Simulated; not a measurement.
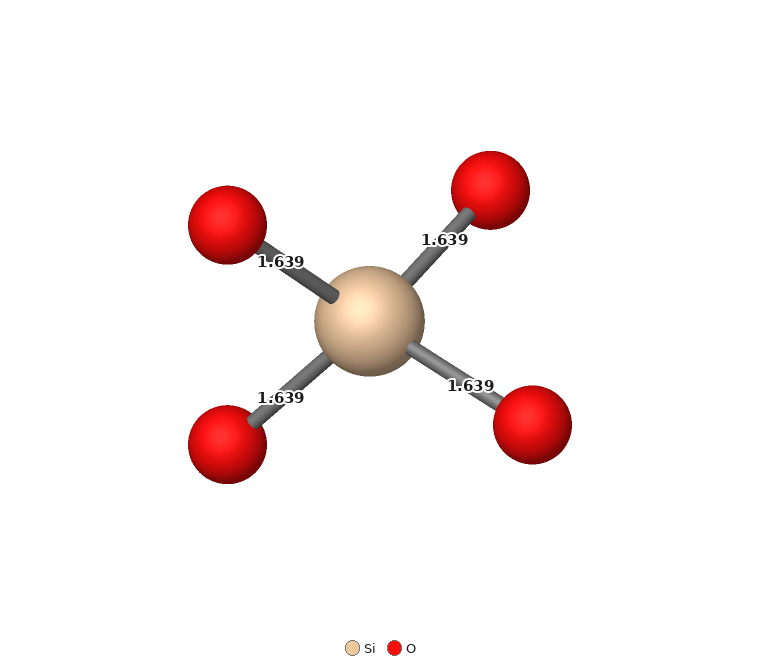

The surroundings of site Si1 (at 0.500, 0.000, 0.250) in ZrSiO$_{4}$ in space group I4_1/amd, with bond lengths in Å.

Source of the atomic positions: the geometry relaxed with DFT, PAW plane waves, pbe.

```
CELL_PARAMETERS angstrom
6.67108 0.00000 0.00000
0.00000 6.67108 0.00000
0.00000 0.00000 6.03911
ATOMIC_POSITIONS crystal
Zr 0.00000 0.50000 0.25000
Zr 0.50000 0.50000 0.50000
Si 0.50000 0.00000 0.25000
Si 0.00000 0.00000 0.50000
O 0.00000 0.81618 0.31982
O 0.68382 0.00000 0.06982
O 0.00000 0.18382 0.31982
O 0.31618 0.00000 0.06982
O 0.50000 0.18382 0.43018
O 0.18382 0.00000 0.68018
O 0.50000 0.81618 0.43018
O 0.81618 0.00000 0.68018
Zr 0.50000 0.00000 0.75000
Zr 0.00000 0.00000 0.00000
Si 0.00000 0.50000 0.75000
Si 0.50000 0.50000 0.00000
O 0.50000 0.31618 0.81982
O 0.18382 0.50000 0.56982
O 0.50000 0.68382 0.81982
O 0.81618 0.50000 0.56982
O 0.00000 0.68382 0.93018
O 0.68382 0.50000 0.18018
O 0.00000 0.31618 0.93018
O 0.31618 0.50000 0.18018
```

Bond valence s = exp((R0 − d)/b), R0 fitted to published crystal structures with b = 0.37 Å; R0 in Å: Si4+–O 1.620.

**Calculate the bond-valence sum of Si1 from the bonds drawn.**

4 × 0.950 = 3.80 v.u., against a formal valence of 4: underbonded (bonds long for this ion) by 0.20.

Further R0 (Å): Zr4+–O 1.933.

**And over the whole structure?**

```json
{"site": "Zr1", "x, y, z": "0.000, 0.500, 0.250", "formal valence": "+4", "bond-valence sum": "3.80", "difference": "-0.20"}
{"site": "Si1", "x, y, z": "0.500, 0.000, 0.250", "formal valence": "+4", "bond-valence sum": "3.88", "difference": "-0.12"}
{"site": "O1", "x, y, z": "0.000, 0.816, 0.320", "formal valence": "−2", "bond-valence sum": "1.92", "difference": "-0.08"}
```

These sums include all anions within 5 Å. The global instability index (root mean square of the differences over all atoms) is 0.12 v.u.: moderate strain, common in real structures. Cells relaxed with PBE tend to have slightly long bonds, which would lower such sums; a cell held at other lengths needn't follow.

The run behind this (12 atoms in its input) took 48 s (wall time) on 2 threads of Arm Neoverse V2, with a peak memory of 0.47 GiB. Command: `dft run input.yaml --threads 2 --pin off --max-ram 2560MiB --backend cpu --events-out ev --progress --plain --runs-dir out`. The host was shared, so the time is rough. The program was a development build.
